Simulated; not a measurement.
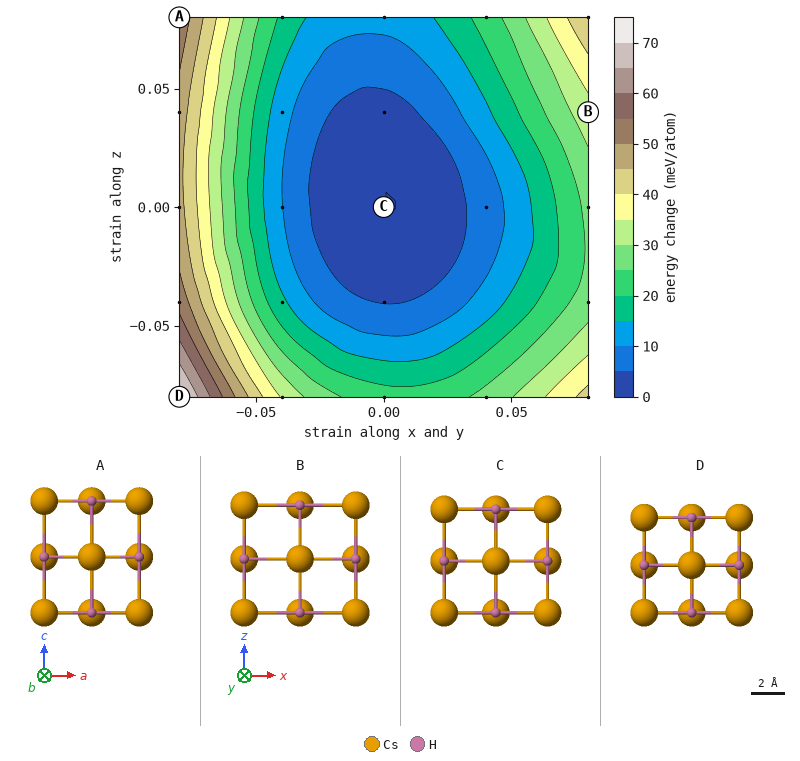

Energy scan for solid CsH (Fm-3m), in which the cell is strained equally along x and y and separately along z, with the atoms kept at their fractional coordinates. x, y and z are the Cartesian axes of the input. The map is interpolated between the computed points (dots). The lettered frames are marked on it. Style: ball-and-stick. Shown: the conventional cell (4 times the calculation's cell), along the b axis. Lengths and directions refer to the drawn axes.

These are results of DFT r2SCAN, scalar-relativistic, plane waves, PAW, not measurements. Settings: plane-wave cutoff 500 eV; k-point mesh 6 × 6 × 6; occupations gaussian; smearing width 0.05 eV; no spin polarisation. Energies (free energies at the smearing named) are counted from the cell as listed in its source, which wasn't relaxed.

**What does the map show?**

In pairs of (strain along x and y; strain along z): the lowest computed point lies at (0.000, 0.000) (0.0 meV/atom), the highest at (−0.080, −0.080) (72.1 meV/atom). The valley is tilted: raising the in-plane strain is made harder by raising the strain along z. Over the ranges scanned the energy rises more along the first axis, the in-plane strain. The pressure runs from −1.4 GPa at (0.080, 0.080) to 3.9 GPa at (−0.080, −0.080). The frames lie at A (−0.080, 0.080): 53.6 meV/atom, B (0.080, 0.040): 33.1 meV/atom, C (0.000, 0.000): 0.0 meV/atom, D (−0.080, −0.080): 72.1 meV/atom.

The computed points:

Rows: strain along x and y; columns: strain along z; values in meV/atom; a dash marks a point that wasn't computed.

```
        −0.080  −0.040  0.000  0.040  0.080
−0.080    72.1    53.4   46.7   47.8   53.6
−0.040    34.7    16.2   10.3   12.3   19.2
 0.000    22.2     4.8    0.0    3.3   11.6
 0.040    26.6       –    7.4      –   22.2
 0.080    41.8    27.7   26.3   33.1   44.8
```

Cost: 23 of the runs behind this (r2SCAN single point; inputs of 2 atoms) took 1.7 to 5.9 s of wall time each (median 3.2 s), on one thread of Arm Neoverse V1 (where recorded). Launch command of the longest: `dft run input.yaml --threads 1 --pin off --max-ram 2560MiB --backend cpu --events-out ev --progress --plain --runs-dir out`. Some hosts were shared with other jobs. The program was a development build.
